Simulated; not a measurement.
# TiFe (Pm-3m): a series of runs

One crystal, TiFe, is run at these levels: LDA, PBEsol; tasks: band structure.

Program: an electronic-structure code. These are calculated values, not measurements. Logs are shortened: lines on timing, memory, paths and dates and some standing lists are left out, and cuts for length are marked.

**1. Starting point**

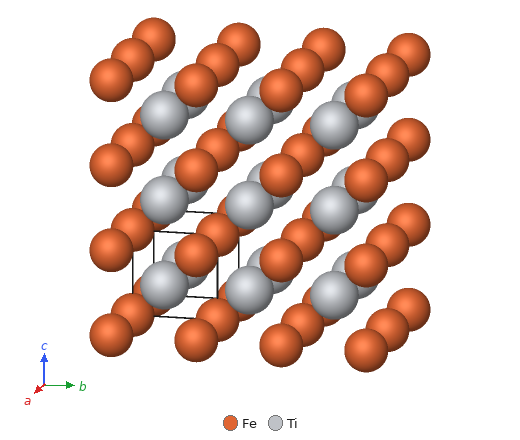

The structure, seen slightly off an axis (iron orange, titanium light grey).

**2. Band structure, LDA, collinear spin, ferromagnetic start**

Contents of input.yaml:

```yaml
crystal:
  lattice:
    - [2.976, 0.0, 0.0]
    - [0.0, 2.976, 0.0]
    - [0.0, 0.0, 2.976]
  atoms:
    - { symbol: Fe, position: [0.0, 0.0, 0.0], spin: 3.0 }
    - { symbol: Ti, position: [0.5, 0.5, 0.5], spin: 1.0 }
hamiltonian:
  xc: lda
  pseudopotentials: { kind: paw }
magnetization:
  spin_polarized: true
kpoints:
  mp_grid: { grid: [9, 9, 9] }
  band_path:
    path:
      - [[0.0, 0.0, 0.0], [0.0, 0.5, 0.0], [0.5, 0.5, 0.0], [0.0, 0.0, 0.0], [0.5, 0.5, 0.5], [0.0, 0.5, 0.0]]
      - [[0.5, 0.5, 0.0], [0.5, 0.5, 0.5]]
    npoints: 14
scf:
  occupations: { method: fermi_dirac, width: 0.05 }
  n_extra_bands: 6
output:
  forces: true
  stress: true
  eigenvalues: true
  fatbands: false
  write_density: true
  write_potential: true
  elf: true
  volumetric_format: npy
```

Potentials or basis: built-in PAW.

The run is started by

```bash
$ dft run input.yaml --threads 2 --pin off --max-ram 5632MiB --backend cpu --events-out ev --progress --plain --runs-dir out
```

The program printed:

```text
Warning: RAYON_NUM_THREADS=2 ignored (pool sized by the plan → 2); use --threads N
scf.n_extra_bands = 6 over 14 filled bands (N_el = 28.0): the run solves 20 bands
Engine: dft, x86_64-unknown-linux-gnu
Pseudopotentials: kind: paw
Pseudopotential: Fe, paw, valence charge 16, recommended cutoff 420 eV (normal), Fe.paw
Pseudopotential: Ti, paw, valence charge 12, recommended cutoff 420 eV (normal), Ti.paw
Functional definition: SPW92
  exchange = slater_x
  correlation = pw_c
Crystal: 2 atoms, lattice volume = 26.357 Å³
Basis set: ecut = 420 eV, 485 PW (Γ)
Bands: 20, of which v1, the nominal top of the filled ones, is band 14 counted from 1 (13 counted from 0)
Symmetry: 48 space group operations
Space group: Pm-3m (ITA 221), of the structure as read, at distance tolerance 3.0e-5 Å
Magnetic group: BNS 221.92 (UNI 1594), of the structure as read, at distance tolerance 3.0e-5 Å
k-points: 35 of 729
Non-local potential: Fe, projectors of the file, l = 0: 3, l = 1: 2, l = 2: 3, l = 3: 1
Non-local potential: Ti, projectors of the file, l = 0: 3, l = 1: 2, l = 2: 3, l = 3: 1
PAW form: soft (Blöchl's): semilocal exchange-correlation on the pseudo side does not see the compensation charge
PAW frozen core: Fe, regenerated for the run's functional, and the local potential with it (the file was generated under x = pbe(κ = 0.804, μ = 0.2195149727645171), c = pbe(β = 0.06672455060314922))
PAW frozen core: Ti, regenerated for the run's functional, and the local potential with it (the file was generated under x = pbe(κ = 0.804, μ = 0.2195149727645171), c = pbe(β = 0.06672455060314922))
PAW one-centre angular grid: Fe, 590 points (default); XC on 64 Gauss nodes
PAW one-centre angular grid: Ti, 590 points (default); XC on 64 Gauss nodes
Initial density: superposition of atomic densities (chi_scale 0.1, normalization cell)
Starting moments: Σ|m| = 4 μB on 2 of 2 sites
Initial wavefunctions: pseudopotential atomic-orbital guess
Functional: x = slater, c = lda
SCF iter   1: F=—  HF=-6872.968076 eV  |F-HF|=—  |Δ(HF+E_count)|=         —  Δρ=2.64e-1 (↑2.64e-1 ↓1.65e-1)  dr2=2.76e0  dr2_m=1.07e1  M=0.023 μB ∫|m|=0.320 μB  β_m=0.30  ethr=3.10e-3  ⟨swp⟩=3.8  Hψ=5287  notcnv=0
Mixer restart at iter 1: flushing history
[... 10 lines left out ...]
SCF iter  11: F=—  HF=-6871.207279 eV  |F-HF|=—  |Δ(HF+E_count)|=   6.99e-8  Δρ=4.74e-6 (↑4.74e-6 ↓3.60e-6)  dr2=1.65e-8  dr2_m=1.30e-10  M=0.000 μB ∫|m|=0.000 μB  β_m=0.96  ethr=1.70e-9  ⟨swp⟩=2.0  Hψ=1720  notcnv=0  defer=8
SCF iter  12: F=—  HF=-6871.207279 eV  |F-HF|=—  |Δ(HF+E_count)|=   3.98e-9  Δρ=1.36e-6 (↑4.08e-7 ↓1.36e-6)  dr2=2.72e-10  dr2_m=1.89e-10  M=0.000 μB ∫|m|=0.000 μB  β_m=0.82  ethr=5.89e-11  ⟨swp⟩=2.0  Hψ=1822  notcnv=0  defer=8
SCF iter  13: F=-6871.207279 eV  HF=-6871.207279 eV  |F-HF|=5.94e-10  |Δ(HF+E_count)|=  1.64e-11  Δρ=8.16e-7 (↑8.16e-7 ↓6.37e-7)  dr2=6.16e-10  dr2_m=1.96e-12  M=0.000 μB ∫|m|=0.000 μB  ethr=1.00e-12  ⟨swp⟩=4.5  Hψ=5917  notcnv=0
SCF 1 converged in 13 iterations: F = -6871.207279 eV  dr2 = 6.16e-10
WARN: the starting moments were not kept: the SCF closed with an absolute magnetisation of 5.4e-6 μB, where they sum to 4 μB in size (2 sites). That is at most 0.1 of that sum. Measured as dr2_m measures the in/out step, that magnetisation stands 1.7e-11 eV from none, at or under the dr2_threshold of 1.0e-7 eV: it is no larger than a step whose dr2_m would equal this threshold. The system may hold no moment; this SCF shows only that its start led to no more than that. To try another start: raise the starting moments (crystal.atoms[].spin, magnetization.per_species, magnetization.initial_magnetization, or on a non-collinear deck that types none of these the spinor_matrix: blocks that start its atoms; where the total moment is fixed, keep their sum and leave initial_magnetization as it is; typed ones take the place of any that the run laid by itself, positive ones on a crystal's lanthanoids without a Hubbard term where scf.initial_density.shell_occupations: [] is typed) or, if the notice of its spin-set hold's release reads "site moments contracting" or "site moments show no strong build", lengthen the hold (scf.mixing.spin_hold: { on: { confirm: 4 } }). Each may lead to a state that holds a moment. A second SCF, from the converged charge density, with the starting moments and any scf.initial_density.shell_occupations laid on it anew, would have followed, and was not run: the deck does not ask for one (magnetization.retry_lost_moments is false, the default). To let it run, set magnetization.retry_lost_moments: true and run the deck again, where that key's refused combinations let it; where memory then withholds it, that run's warning says so.
NSCF: frozen V_eff on 86 k-points
SCF converged after 13 iterations
Magnetization: 0.0000 μB (14.0000 up, 14.0000 down)
Absolute magnetization: 0.0000 μB (∫|ρ↑−ρ↓|, with the PAW one-centre terms)
Spin contamination: 0.0000 ħ² per cell (⟨S²⟩ above its minimum at these occupations)
Per-site moments (μB) at R_I (Å): [(2.79884195110591e-6, 1.0631327856857768), (-1.7380683819804374e-6, 1.0631327856857768)]
Free energy (F): -6871.207279 eV
Harris-Foulkes:  -6871.207279 eV  (|F-HF|=5.94e-10)
Internal energy: -6871.201253 eV  (E = F + TS)
E sigma→0 (E₀):  -6871.204266 eV
Entropy (-TS):   -0.006026 eV (-3.013 meV/atom)
Fermi energy:    16.622813 eV
--- Per-component energies (eV) ---
  E_band       = -357.093315
  E_kinetic    = 628.623025
  E_local      = -2970.268706  (includes V_loc(G=0)·N_el)
  E_nonlocal   = 229.403591
  E_hartree    = 1249.532753
  E_xc         = -215.542560
  E_vxc        = -275.509903  (∫ρ·V_xc dr)
  E_paw        = -2302.967525  (= ΣΔE_a)
  E_vpaw       = -468.408822  (= ΣTr[D̂ρ^β])
  E_aug_tail   = 0.000881  (compensation charges beyond the density's cutoff)
  E_ewald      = -3490.710198
  E_core_change = 0.727486  (= ΣΔE_core)
  E_smearing   = -0.006026  (= −TS)
  E_closure    = 0.000000  (closes the sum)
  Σ components = -6871.207279   (vs F -6871.207279, Δ=0.00e0)
--- Forces (eV/Å), atoms counted from 1 ---
  atom   1  Fe    -0.00000000     0.00000000    -0.00000000
  atom   2  Ti     0.00000000    -0.00000000     0.00000000
  max |Σ_I F_I| component: 2.89e-29 eV/Å
--- Stress (GPa, compression-positive) ---
      -17.241252       0.000000       0.000000
        0.000000     -17.241252       0.000000
        0.000000       0.000000     -17.241252
  P = ⅓ Tr σ = -17.2413 GPa (-172.413 kbar)
--- Band table (eV; the first three rows and the last of 70) ---
  k-point 0 ↑: bands = ["-69.4073", "-39.6549", "-35.8565", "-35.8565", "-35.8565", "-16.0625", "-16.0625", "-16.0625", "9.3148", "13.0142", "13.0142", "15.7169", "15.7169", "15.7169", "17.8777", "17.8777", "19.7716", "19.7716", "19.7716", "26.0917"]
  k-point 1 ↑: bands = ["-69.4069", "-39.6519", "-35.8598", "-35.8560", "-35.8560", "-16.1014", "-16.0601", "-16.0601", "9.5640", "13.1317", "13.1378", "15.7002", "15.7002", "15.7719", "17.7307", "17.9318", "19.4262", "19.4262", "19.7018", "25.0313"]
  k-point 2 ↑: bands = ["-69.4060", "-39.6445", "-35.8684", "-35.8547", "-35.8547", "-16.1989", "-16.0541", "-16.0541", "10.2764", "13.4314", "13.4710", "15.6678", "15.6678", "15.9204", "17.3146", "18.0269", "18.6950", "18.6950", "19.5158", "23.0681"]
  k-point 34 ↓: bands = ["-69.3987", "-39.5583", "-35.8884", "-35.8883", "-35.8883", "-16.3006", "-16.3006", "-16.3002", "14.3872", "14.5683", "14.5683", "14.8742", "14.8742", "14.8794", "16.7798", "16.7798", "19.9041", "19.9041", "24.1869", "25.0540"]
```

bands.tsv:

```text
[... 102 lines left out ...]
7.981163	-86.021224	-56.178139	-52.512005	-52.512005	-52.512005	-32.930607	-32.930607	-32.930607	-1.999571	-1.999571	-1.999571	-1.808545	-1.808545	-1.808545	0.082504	0.082504	3.416545	3.416545	8.103363	9.094369	-86.021220	-56.178141	-52.512001	-52.512001	-52.512001	-32.930609	-32.930609	-32.930609	-1.999569	-1.999569	-1.999569	-1.808547	-1.808547	-1.808547	0.082508	0.082508	3.416542	3.416542	8.103364	9.094369
```

rho_z.tsv:

```text
# z_ang	rho[e/angstrom^3]	rho_spin[e/angstrom^3]
# format = dft-planar-average/11
# lattice	2.976000000	0.000000000	0.000000000
# lattice	0.000000000	2.976000000	0.000000000
# lattice	0.000000000	0.000000000	2.976000000
# sites	2
# site	26	0.000000000	0.000000000	0.000000000
# site	22	1.488000000	1.488000000	1.488000000
0.000000	2.216995e0	5.829586e-7
0.148800	1.984094e0	4.747247e-7
0.297600	1.438849e0	2.692806e-7
0.446400	8.944460e-1	1.148146e-7
0.595200	5.507675e-1	1.742969e-8
0.744000	4.397910e-1	-5.511244e-8
[... 12 lines left out ...]
2.678400	1.438849e0	2.692806e-7
2.827200	1.984094e0	4.747247e-7
```

Wall time 2.4 s (2 threads of Intel Xeon Platinum 8488C (Sapphire Rapids), shared host); peak memory 0.41 GiB.

Results:

```
Free energy            : -6871.2073 eV
Pressure               : -17.2 GPa
Band gap on the k mesh : none (metal or under the smearing width)
Net moment             : 0.00 μB per cell
Absolute moment        : 0.00 μB per cell
```

Levels at the corners of the path, in eV from the Fermi level:
Spin up:
```csv
point,band 11,band 12,band 13,band 14,band 15,band 16,band 17,band 18
Γ,-3.61,-0.91,-0.91,-0.91,1.25,1.25,3.15,3.15
X,-2.02,-0.95,-0.95,-0.60,-0.35,0.84,0.90,0.90
M,-2.03,-2.03,0.05,0.46,1.07,1.07,1.73,3.14
Γ,-3.61,-0.91,-0.91,-0.91,1.25,1.25,3.15,3.15
R,-2.00,-1.81,-1.81,-1.81,0.08,0.08,3.42,3.42
X,-2.02,-0.95,-0.95,-0.60,-0.35,0.84,0.90,0.90
M,-2.03,-2.03,0.05,0.46,1.07,1.07,1.73,3.14
R,-2.00,-1.81,-1.81,-1.81,0.08,0.08,3.42,3.42
```
Spin down:
```
point  band 11  band 12  band 13  band 14  band 15  band 16  band 17  band 18
    Γ    -3.61    -0.91    -0.91    -0.91     1.25     1.25     3.15     3.15
    X    -2.02    -0.95    -0.95    -0.60    -0.35     0.84     0.90     0.90
    M    -2.03    -2.03     0.05     0.46     1.07     1.07     1.73     3.14
    Γ    -3.61    -0.91    -0.91    -0.91     1.25     1.25     3.15     3.15
    R    -2.00    -1.81    -1.81    -1.81     0.08     0.08     3.42     3.42
    X    -2.02    -0.95    -0.95    -0.60    -0.35     0.84     0.90     0.90
    M    -2.03    -2.03     0.05     0.46     1.07     1.07     1.73     3.14
    R    -2.00    -1.81    -1.81    -1.81     0.08     0.08     3.42     3.42
```

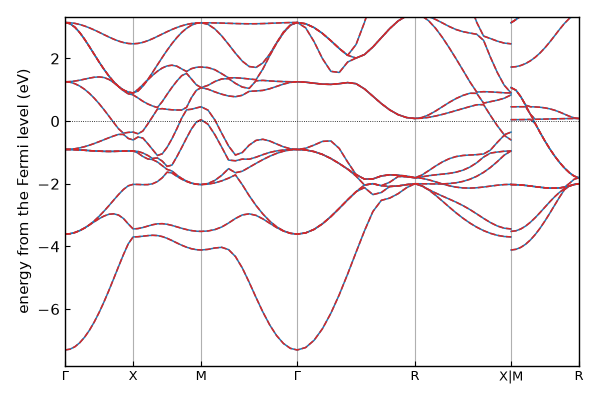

Bands along the path; spin up solid blue, spin down dashed red. Deeper bands lie below the picture.

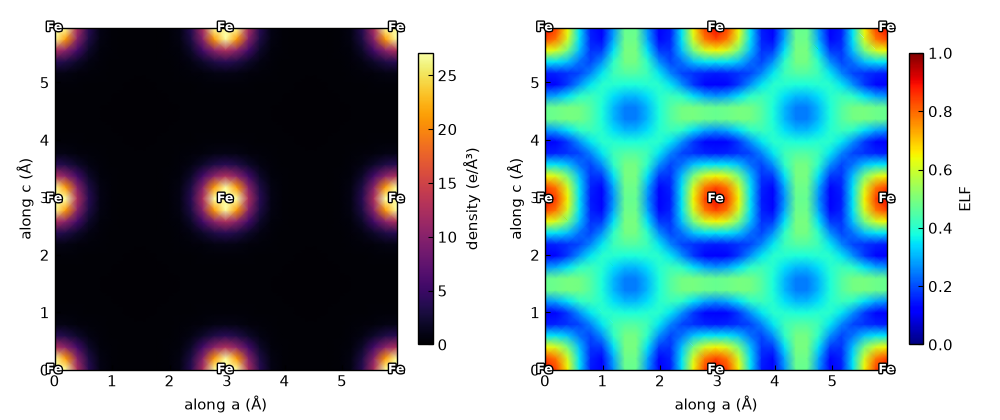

Density (left) and ELF (right) in the ac plane at y = 0.000 (fractional), which holds Fe. Only atoms in the plane are labelled; the density scale stops at 27.08 e/Å³. Both are smooth PAW fields of the valence electrons: close to the nuclei they are not physical.

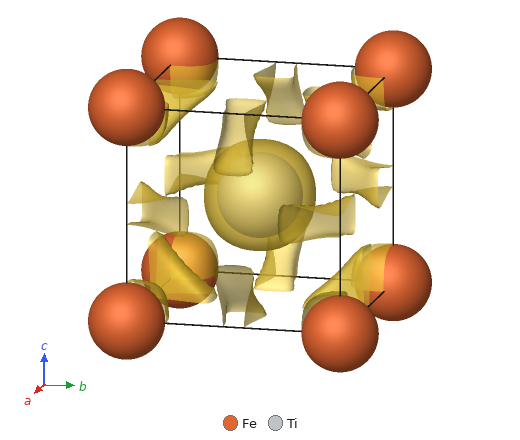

Surface of ELF = 0.43, just under the lower of the main maxima, in one cell; it is cut at the cell's faces.

The highest ELF values outside the cores: 0.49 on the Fe–Fe line, 1.4 Å from Fe.

Caveat: the starting moments collapsed, and a magnetic state may lie lower; so large a pressure means that the cell lies far from this level's equilibrium, or that cutoff or potentials fall short; the PAW data sets come from PBE, with cores solved anew for the run's functional, which leaves a small shift of forces and pressure; the starting moments weren't kept.

**3. Band structure, PBEsol, collinear spin, ferromagnetic start**

Edit input.yaml of step 2 so:

```diff
@@ -9,3 +9,3 @@
 hamiltonian:
-  xc: lda
+  xc: pbesol
   pseudopotentials: { kind: paw }
@@ -28,5 +28 @@
   fatbands: false
-  write_density: true
-  write_potential: true
-  elf: true
-  volumetric_format: npy
```

Potentials or basis: built-in PAW.

The run is started by

```bash
$ dft run input.yaml --threads 2 --pin off --max-ram 5632MiB --backend cpu --events-out ev --progress --plain --runs-dir out
```

Run time: 2.4 s. Hardware: 2 threads of Intel Xeon Platinum 8488C (Sapphire Rapids), shared host; peak memory 0.4 GiB.

It converged, with:

- Free energy: -6923.6411 eV
- Pressure: -11.2 GPa
- Band gap on the k mesh: none (metal or under the smearing width)
- Net moment: 0.00 μB per cell
- Absolute moment: 0.00 μB per cell

Levels at the corners of the path, in eV from the Fermi level:
Spin up:
```csv
point,band 10,band 11,band 12,band 13,band 14,band 15,band 16,band 17,band 18,band 19
Γ,-3.60,-3.60,-0.90,-0.90,-0.90,1.30,1.30,3.18,3.18,3.18
X,-3.50,-1.99,-0.96,-0.96,-0.58,-0.36,0.86,0.93,0.93,2.51
M,-3.54,-2.02,-2.02,0.09,0.50,0.98,0.98,1.75,3.16,3.16
Γ,-3.60,-3.60,-0.90,-0.90,-0.90,1.30,1.30,3.18,3.18,3.18
R,-2.02,-2.02,-1.82,-1.82,-1.82,0.12,0.12,3.48,3.48,8.16
X,-3.50,-1.99,-0.96,-0.96,-0.58,-0.36,0.86,0.93,0.93,2.51
M,-3.54,-2.02,-2.02,0.09,0.50,0.98,0.98,1.75,3.16,3.16
R,-2.02,-2.02,-1.82,-1.82,-1.82,0.12,0.12,3.48,3.48,8.16
```
Spin down:
```
point  band 12  band 13  band 14  band 15  band 16  band 17
    Γ    -0.90    -0.90    -0.90     1.30     1.30     3.18
    X    -0.96    -0.96    -0.58    -0.36     0.86     0.93
    M    -2.02     0.09     0.50     0.98     0.98     1.75
    Γ    -0.90    -0.90    -0.90     1.30     1.30     3.18
    R    -1.82    -1.82    -1.82     0.12     0.12     3.48
    X    -0.96    -0.96    -0.58    -0.36     0.86     0.93
    M    -2.02     0.09     0.50     0.98     0.98     1.75
    R    -1.82    -1.82    -1.82     0.12     0.12     3.48
```

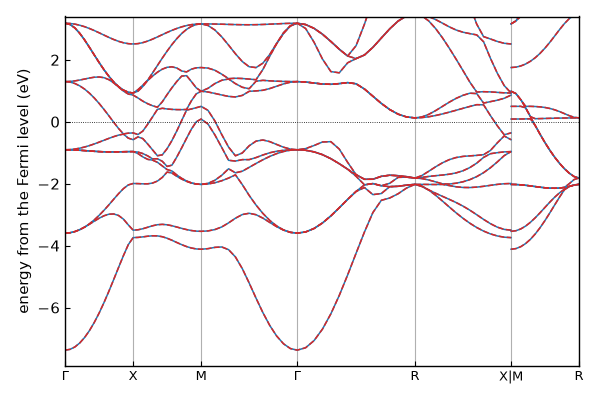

Bands along the path; spin up solid blue, spin down dashed red. Deeper bands lie below the picture.

Caveat: the starting moments collapsed, and a magnetic state may lie lower; the PAW data sets come from PBE, with cores solved anew for the run's functional, which leaves a small shift of forces and pressure; the starting moments weren't kept.
